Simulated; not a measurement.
Take the following structure.

```cif
data_structure
_symmetry_space_group_name_H-M 'P 21/c'
_symmetry_Int_Tables_number 14
_cell_length_a 4.8405
_cell_length_b 4.8879
_cell_length_c 5.0462
_cell_angle_alpha 90.000
_cell_angle_beta 99.734
_cell_angle_gamma 90.000
_cell_volume 117.67
loop_
_atom_site_label
_atom_site_type_symbol
_atom_site_symmetry_multiplicity
_atom_site_Wyckoff_symbol
_atom_site_fract_x
_atom_site_fract_y
_atom_site_fract_z
_atom_site_occupancy
Ti1 Ti 4 e 0.27566 0.45192 0.70886 1
O1 O 4 e 0.44665 0.74283 0.96966 1
O2 O 4 e 0.06600 0.32491 0.35171 1
```

Q: Work out the structure from the coordinates.

A: Chemical formula TiO₂. The space group is P2_1/c (No. 14); the lattice is primitive monoclinic. One cell contains 4 Ti, 8 O, 12 atoms in all. The Ti atoms are each bonded to seven O at 1.90 to 2.17 Å. O takes two kinds of site: 4e with four Ti at 2.02 to 2.17 Å; 4e with three Ti at 1.90 to 2.01 Å. Some metal-metal contacts may not be counted. The bonds build a three-dimensional framework.

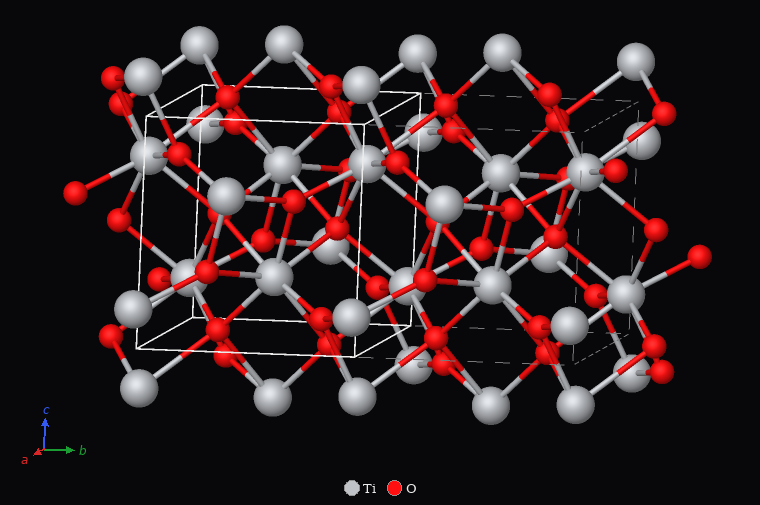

View slightly off an axis, drawn as a ball-and-stick model. The picture spans 1×2×1 cells, one conventional unit cell being drawn with solid lines. Atoms of adjacent cells appear where they bond to atoms in the box. Colours: titanium light grey, oxygen red.

Provenance: a structure listed in the Materials Project. Earlier steps of the study may have refined or changed the cell and positions. It was run through an electronic-structure code as a DFT input.

Run time: the r2SCAN+U single point behind this (12 atoms in its input) took 63 s (wall time) on 2 threads of Intel Xeon Platinum 8259CL (Skylake/Cascade Lake), with a peak memory of 1.5 GiB. Launch command: `dft run input.yaml --threads 2 --pin off --max-ram 5120MiB --backend cpu --events-out ev --progress --plain --runs-dir out`. The host was shared, so the time is rough. The program was a development build.
